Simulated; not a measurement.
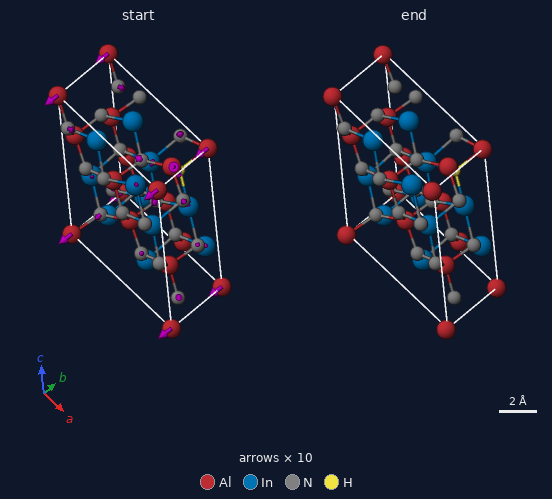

The structure of a defect cell of composition Al10In10HN20 (cell charge −1) before (left) and after (right) a relaxation, at one scale. The purple arrows give the displacements, magnified 10 times.

Style: ball-and-stick. Shown: the cell of the calculation, slightly off an axis.

Case: H interstitial, charge -1, atoms relaxed at the host's cell.

The calculation used DFT PBE, scalar-relativistic, plane waves, PAW. Settings: plane-wave cutoff 420 eV; k-point mesh 2 × 2 × 2; occupations gaussian; smearing width 0.01 eV; mesh shifted by (0.5, 0.5, 0.5); no spin polarisation; atoms relaxed in a fixed cell; force threshold 0.025 eV/Å; at most 45 steps.

**Describe what moved and what it gained.**

Over 4 geometry steps the energy falls by 0.327 eV per cell of the calculation. Largest force component: 0.95 eV/Å at the start, 0.021 eV/Å at the end. The atom that moves furthest is an Al atom (0.095 Å along [−2 −3 −2]). Largest moves by element: Al 0.095 Å, H 0.070 Å, N 0.060 Å, In 0.049 Å. The lattice vectors keep their values. Near-neighbour distances that change, for instance: H–In 2.054 → 1.964 Å, Al–H 2.007 → 1.951 Å, Al–N 1.918 → 1.971 Å, In–N 2.177 → 2.145 Å. Among the angles between lasting bonds that change: Al–N–Al 117.7° → 109.7°, Al–N–In 107.3° → 101.4°, Al–N–In 107.3° → 101.5°.

Limits of the set-up: the cell is charged, on a uniform background, and energies carry no finite-size correction.

The PBE relaxation behind this (41 atoms in its input) took 1.7 min of wall time on 4 threads of Arm Neoverse V1, with a peak memory of 1.9 GiB. Launch command: `dft run input.yaml --threads 4 --pin off --max-ram 10240MiB --backend cpu --events-out ev --progress --plain --runs-dir out`. The machine was shared, so the time is rough. The program was a development build.
